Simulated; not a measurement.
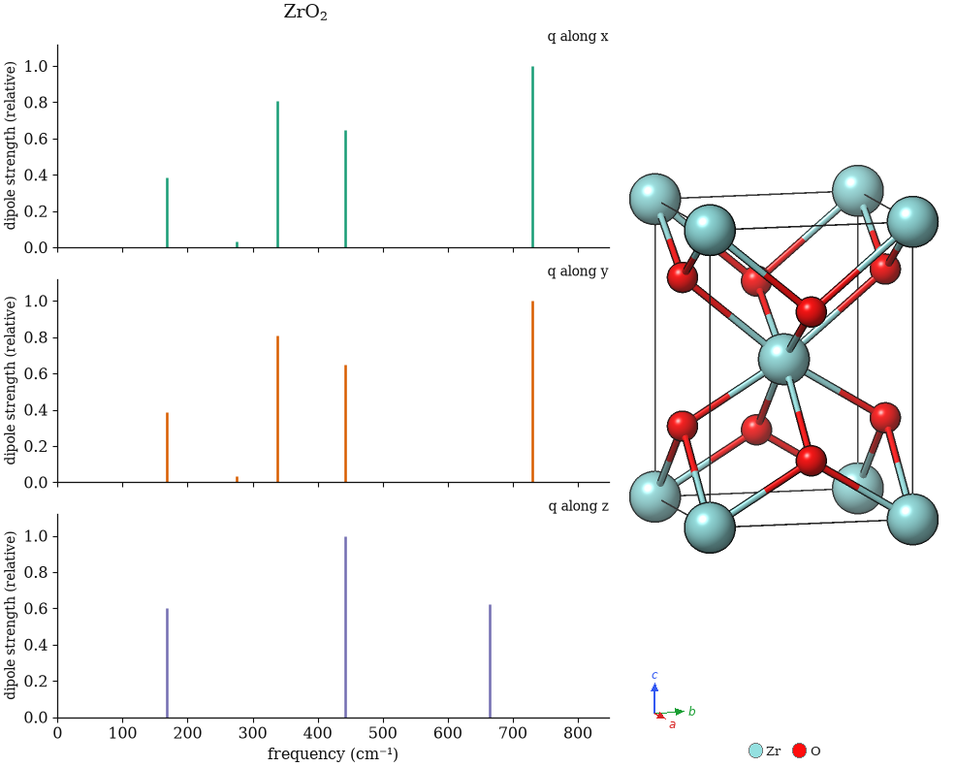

The plot gives the computed polar optical modes, transverse and longitudinal, for each direction of approach to the zone centre for ZrO₂, space group P4_2/nmc (No. 137). Each panel is scaled to its strongest line. The conventional cell is drawn beside the plot.

Structure:
```xyz
6
Lattice="3.5477 0.0000 0.0000 0.0000 3.5477 0.0000 0.0000 0.0000 5.0830" Properties=species:S:1:pos:R:3 pbc="T T T"
Zr    0.0000    0.0000    0.0000
Zr    1.7739    1.7739    2.5415
O     0.0000    1.7739    1.0716
O     0.0000    1.7739    3.6131
O     1.7739    0.0000    1.4699
O     1.7739    0.0000    4.0114
```

Computed with an electronic-structure code: optical phonons of an insulator on the approach to the zone centre along x, y and z with the field of polar modes, imaginary frequencies are negative; plane waves with PAW datasets. Level: PBEsol, no spin polarisation.

wave cutoff 420 eV; k mesh 6×6×6; occupations fixed; pressure 8 GPa.

> Where do the polar lines stronger than 2 % of the strongest lie for each direction?

Along x the polar lines lie at 167.6, 275.8, 338.7, 442.8, 729.6 cm⁻¹; along y the polar lines lie at 167.6, 275.8, 338.7, 442.8, 729.6 cm⁻¹; along z the polar lines lie at 167.6, 442.8, 663.9 cm⁻¹.

The PBEsol phonon run behind this took 70 s on one thread of AMD EPYC 9R45 (Zen 5), with a peak memory of 1.3 GiB. The command was `dft run input.yaml --threads 1 --pin off --max-ram 3072MiB --backend cpu --events-out ev --progress --plain --runs-dir out`. The host was shared, and the program was a development build.
